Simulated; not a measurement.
System: TiAl, space group P-6m2 (No. 187).

The given structure:
```xyz
2
Lattice="2.8673 0.0000 0.0000 -1.4336 2.4831 0.0000 0.0000 0.0000 4.6781" Properties=species:S:1:pos:R:3 pbc="T T T"
Ti    0.0000    0.0000    0.0000
Al    0.0000    1.6554    2.3390
```

Computed with an electronic-structure code: biaxial strain in the xy plane and strain along z of a crystal, fractional coordinates fixed, by plane-wave density functional theory with PAW datasets, free energies less that of the undisturbed cell, pressure positive in compression. Level: PBEsol, no spin polarisation.

wave cutoff 420 eV; k mesh 18×18×10; occupations Gaussian; smearing width 0.15 eV; k shift (0, 0, 0) (mesh steps); start as given.

Predict the map of the energy change and pressure over strain zz and strain xx = yy. The grid: strain zz −0.03, −0.015, 0, 0.015, 0.03 ; strain xx = yy −0.03, −0.015, 0, 0.015, 0.03.

At the origin a neighbouring grid point lies 3.31 meV/atom lower, so the given structure isn't at the minimum of this landscape. The energy change is least, −3.31 meV/atom, at strain zz of −0.015 and strain xx = yy of 0, and largest, 66.43 meV/atom, at strain zz of 0.03 and strain xx = yy of 0.03. Near the origin the softest direction lies along strain zz, turned by about 23° so that strain xx = yy takes the opposite sign; the curvature across the valley is 3.2 times that along it. The pressure is least, −10.36 GPa, at strain zz of 0.03 and strain xx = yy of 0.03, and largest, 8.23 GPa, at strain zz of −0.03 and strain xx = yy of −0.03.

Energy change (meV/atom); rows strain xx = yy, columns strain zz:
|  | −0.03 | −0.015 | 0 | 0.015 | 0.03 |
| --- | --- | --- | --- | --- | --- |
| −0.03 | 20.86 | 11.66 | 8.70 | 11.54 | 19.69 |
| −0.015 | 3.72 | −1.94 | −1.77 | 3.80 | 14.33 |
| 0 | −1.15 | −3.31 | 0.00 | 8.34 | 21.31 |
| 0.015 | 4.93 | 6.21 | 12.60 | 23.70 | 39.11 |
| 0.03 | 20.81 | 25.42 | 34.81 | 48.60 | 66.43 |

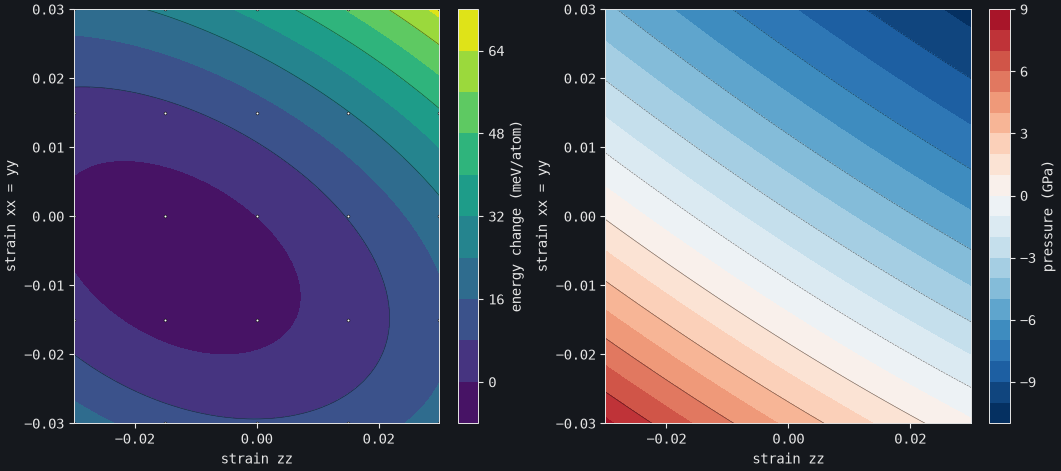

Keep in mind: reference crystal is not relaxed.

Timing: 25 of the runs behind this (PBEsol single point; inputs of 2 atoms) took 13 to 23 s of wall time each (median 15 s), on one thread of Intel Xeon at 2.5 GHz (Skylake/Cascade Lake). Launch command: `dft run input.yaml --threads 1 --pin off --max-ram 2560MiB --backend cpu --events-out ev --progress --plain --runs-dir out`. The hosts were shared, and the program was a development build.
